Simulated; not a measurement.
The cell of InCuO₂ in space group R-3m. The cell is taken from coordinates from a relaxation in a fixed cell with the program, DFT PBE+U, scalar-relativistic, plane waves, PAW.

Space group R-3m:H (No. 166). a = 3.292 Å, b = 3.292 Å, c = 17.388 Å, α = 90.00°, β = 90.00°, γ = 120.00°
| atom | site | symmetry | x | y | z |
| --- | --- | --- | --- | --- | --- |
| In | 3b | -3m | 0.3333 | 0.6667 | 0.1667 |
| Cu | 3a | -3m | 0.0000 | 0.0000 | 0.0000 |
| O | 6c | 3m | 0.0000 | 0.0000 | 0.1058 |

At each point the valence sum V of a Li+ ion is computed from the anions within 5 Å (s = exp((R0 − d)/b), R0 fitted to published crystal structures with b = 0.37 Å; R0: Li+–O 1.449 Å). Points too close to the other cations are excluded (2.0 Å from In, 2.0 Å from Cu). Li+ is a guest here, not part of the formula. This is an empirical screen for pathways, not an energy calculation.

Question: Along which directions could Li+ move by this screen?

Answer: No path opens below 0.7 v.u. These are grid estimates, good to about 0.1 v.u.

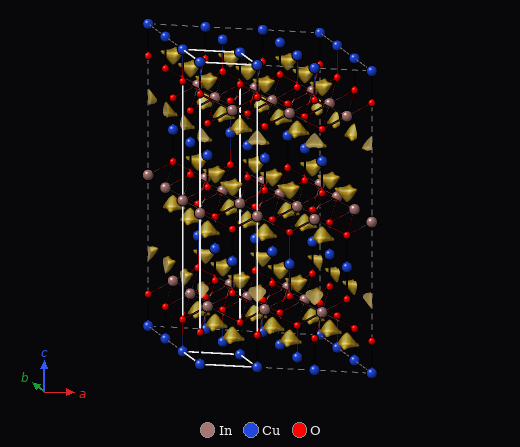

Bond-valence mismatch map for Li+ in InCuO2 (R-3m): the yellow surface encloses the points where |V − 1| < 0.25 v.u. (3×3×1 cells, view slightly off an axis). Pale faces close the region where the drawn box cuts it.

The PBE+U relaxation behind this (4 atoms in its input) took 25 s of wall time on one thread (processor not recorded). The program was a development build.
